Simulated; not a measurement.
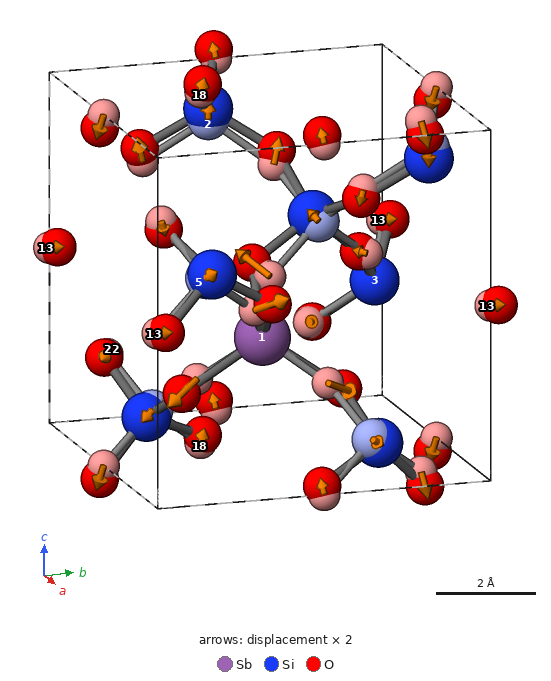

A relaxation of a defect cell of composition Si7SbO16. The starting structure is drawn faded, the final one solid; orange arrows show the displacements, 2 times their true length.

A ball-and-stick model of the cell of the calculation (origin shifted), seen slightly off an axis.

Theory: DFT PBE, scalar-relativistic, plane waves, PAW.

The input:
```yaml
crystal:
  lattice:
    - [5.0262964608, -5.0262964608, 0.0]
    - [-5.0262964608, -5.0262964608, 0.0]
    - [0.0, 0.0, -7.3717295607]
  atoms:
    - { symbol: Sb, position: [0.5, 0.5, 0.0], spin: 0.2 }
    - { symbol: Si, position: [0.0, 0.5, 0.5] }
    - { symbol: Si, position: [0.0, 1.0, 1.0] }
    - { symbol: Si, position: [0.5, 1.0, 0.5] }
    - { symbol: Si, position: [0.75, 0.25, 0.25] }
    - { symbol: Si, position: [0.25, 0.25, 0.75] }
    - { symbol: Si, position: [0.25, 0.75, 0.25] }
    - { symbol: Si, position: [0.75, 0.75, 0.75] }
    - { symbol: O, position: [0.9212397464, 0.3287602536, 0.375] }
    - { symbol: O, position: [0.4212397464, 0.3287602536, 0.875], spin: 0.2 }
    - { symbol: O, position: [0.4212397464, 0.8287602536, 0.375] }
    - { symbol: O, position: [0.9212397464, 0.8287602536, 0.875] }
    - { symbol: O, position: [0.8287602536, 0.0787602536, 0.125] }
    - { symbol: O, position: [0.3287602536, 0.0787602536, 0.625] }
    - { symbol: O, position: [0.3287602536, 0.5787602536, 0.125], spin: 0.2 }
    - { symbol: O, position: [0.8287602536, 0.5787602536, 0.625] }
    - { symbol: O, position: [0.6712397464, 0.4212397464, 0.125], spin: 0.2 }
    - { symbol: O, position: [0.1712397464, 0.4212397464, 0.625] }
    - { symbol: O, position: [0.1712397464, 0.9212397464, 0.125] }
    - { symbol: O, position: [0.6712397464, 0.9212397464, 0.625] }
    - { symbol: O, position: [0.5787602536, 0.1712397464, 0.375] }
    - { symbol: O, position: [0.0787602536, 0.1712397464, 0.875] }
    - { symbol: O, position: [0.0787602536, 0.6712397464, 0.375] }
    - { symbol: O, position: [0.5787602536, 0.6712397464, 0.875], spin: 0.2 }
  host:
    lattice:
      - [-2.5131482304, 2.5131482304, 3.6858647803]
      - [2.5131482304, -2.5131482304, 3.6858647803]
      - [2.5131482304, 2.5131482304, -3.6858647803]
    atoms:
      - { symbol: Si, position: [0.0, 0.0, 0.0] }
      - { symbol: Si, position: [0.75, 0.25, 0.5] }
      - { symbol: O, position: [0.375, 0.2174794929, 0.3424794929] }
      - { symbol: O, position: [0.9674794929, 0.625, 0.8424794929] }
      - { symbol: O, position: [0.7825205071, 0.125, 0.1575205071] }
      - { symbol: O, position: [0.875, 0.0325205071, 0.6575205071] }
basis:
  ecutwfc: 420
  xc_grid: 2
kpoints:
  mp_grid: { grid: [2, 2, 2], shift: [0.5, 0.5, 0.5] }
hamiltonian:
  xc: pbe
scf:
  occupations: { method: gaussian, width: 0.02 }
  lower_state_search: "off"
output:
  forces: true
  stress: false
  eigenvalues: true
  populations: true
  charged_corrections:
    defect_position: [0.5, 0.5, 0.0]
    epsilon: [[3.8795, 0.0, 0.0], [0.0, 3.8795, 0.0], [0.0, 0.0, 4.0911]]
  write_density: true
  write_potential: true
  elf: true
  volumetric_format: npy
magnetization:
  spin_polarized: true
relax:
  adjacent_minimum: "off"
  f_tol: 0.03
  max_steps: 40
```

Run as
```bash
dft run input.yaml --threads 8 --pin off --max-ram 16384MiB --backend cpu --events-out ev --progress --plain --runs-dir out
```

Q: Atoms of which element are displaced furthest, and by how much?

A: Oxygen: up to 0.52 Å, against 0.22 Å for silicon.

Q: Describe the change and its energy.

A: The largest moves, 0.52 Å, are those of O10, O15, O17 and O24. O15 goes along [−2 −1 1]. By element the largest moves are O 0.52 Å, Si 0.22 Å. Sb stays in place. The cell doesn't change. Near-neighbour distances that change, for instance: Sb1–O10 1.626 → 2.001 Å, Si3–O12 1.626 → 1.615 Å, Si5–O17 1.626 → 1.637 Å, Si2–O16 1.626 → 1.635 Å. Bond angles that change, for instance: Sb1–O15–Si7 146.8° → 124.2°, Si4–O14–Si6 146.8° → 139.8°, Si3–O13–Si5 146.8° → 153.2°. The energy falls by 8.982 eV per cell of the calculation in 6 geometry steps. Largest force component: 12 eV/Å at the start, 0.009 eV/Å at the end.

Limits of the set-up: the periodic images lie only 7.1 Å apart, so the values are limited by the cell's size.

Cost: the PBE relaxation behind this (24 atoms in its input) took 15 s (wall time) on 8 threads of Arm Neoverse V2, with a peak memory of 0.72 GiB. The machine was shared, so the time is rough. The program was a development build.
